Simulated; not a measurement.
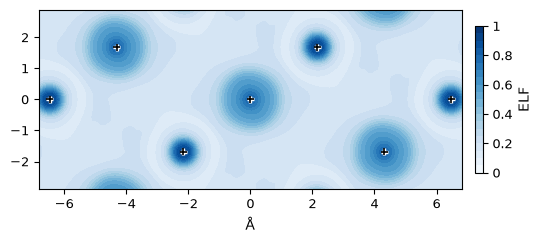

The ELF on a plane through atoms (crosses mark nuclei in the plane).

Computed with Kohn-Sham DFT of a periodic cell, HSE06, built-in PAW.

Candidates:
A. CuAu, a = 2.92 Å, b = 2.92 Å, c = 12.94 Å, α = 90.00°, β = 90.00°, γ = 120.00°. Space group R-3m; a structure from a database of computed crystals, not necessarily the ambient phase; computed pressure about −6 GPa in this cell.
B. TePd, a = 4.15 Å, b = 4.15 Å, c = 5.67 Å, α = 90.00°, β = 90.00°, γ = 120.00°. Space group P6₃/mmc.
C. Co, a = 2.44 Å, b = 2.44 Å, c = 3.98 Å, α = 90.00°, β = 90.00°, γ = 120.00°. Space group P-3m1; a structure from a database of computed crystals, not necessarily the ambient phase; not relaxed (largest force 0.4 eV/Å); computed pressure about 21 GPa in this cell; spin-polarised.

Question: Which candidate gave the map?

Answer: Candidate A: CuAu on the (110) plane of the conventional cell, which holds Au and Cu. Cu–Au (2.74 Å): the ELF is about 0.20 at the midpoint: no localised pair shows between them.

Wall times: HSE06 single point (2 runs, 2 atoms), 26 to 41 s each; HSE06 band structure (4 atoms), 2.2 min. They ran on one NVIDIA H100 GPU, with 2 threads of AMD EPYC 7R13 (Zen 3). This isn't a like-for-like benchmark. The hosts were shared, and the program was a development build.
